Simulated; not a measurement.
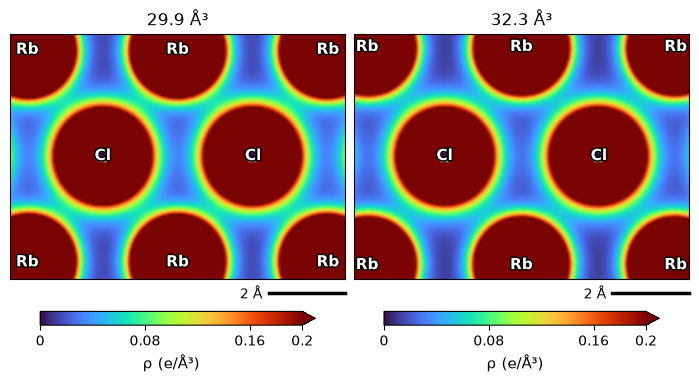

RbCl. The valence electron density of cells scaled evenly to different volumes (given per atom above each panel), on the (110) plane of each (indices in the axes of the cell below), at one length scale and on one colour scale.

A structure from a database of computed crystals, not necessarily the ambient phase.

Method: Kohn-Sham DFT of a periodic cell, HSE06, spin-orbit coupling, built-in PAW.

The density is the valence pseudo-density of a PAW calculation; it isn't the true density close to the nuclei.

The largest cell:

```cif
data_structure
_symmetry_space_group_name_H-M 'P 1'
_symmetry_Int_Tables_number 1
_cell_length_a 4.0132
_cell_length_b 4.0132
_cell_length_c 4.0132
_cell_angle_alpha 90.000
_cell_angle_beta 90.000
_cell_angle_gamma 90.000
_cell_volume 64.63
loop_
_atom_site_label
_atom_site_type_symbol
_atom_site_fract_x
_atom_site_fract_y
_atom_site_fract_z
_atom_site_occupancy
Rb1 Rb 0.00000 0.00000 0.00000 1
Cl1 Cl 0.50000 0.50000 0.50000 1
```

| volume (Å³/atom) | Rb–Cl contact in the plane (Å) | ρ at its midpoint (e/Å³) | pressure (GPa) | gap on the mesh (eV) | 
| --- | --- | --- | --- | --- |
| 29.88 | 3.386 | 0.069 | 0.9 | 6.41 | 
| 31.10 | 3.431 | ? | ? | ? | 
| 32.32 | 3.476 | 0.058 | −0.5 | 6.04 | 

> What values belong in the row with question marks?

Over the known rows ln ρ falls by 1.93 per Å of Rb–Cl distance (the line through the two), which gives 0.063 e/Å³ at 3.431 Å; the calculation gives 0.063 e/Å³. For the pressure, a straight line in volume between the neighbouring rows gives 0.2 GPa; the calculation gives 0.1. For the gap on the mesh, a straight line in volume between the neighbouring rows gives 6.22 eV; the calculation gives 6.21.

Cost: 3 timed runs behind this (HSE06 single point with spin-orbit coupling; inputs of 2 atoms) took 41 to 48 s of wall time each, on one thread of Intel Xeon 6975P-C (Granite Rapids). Launch command: `dft run input.yaml --threads 1 --pin off --max-ram 2560MiB --backend cpu --events-out ev --progress --plain --runs-dir out`. The hosts were shared, and the program was a development build.
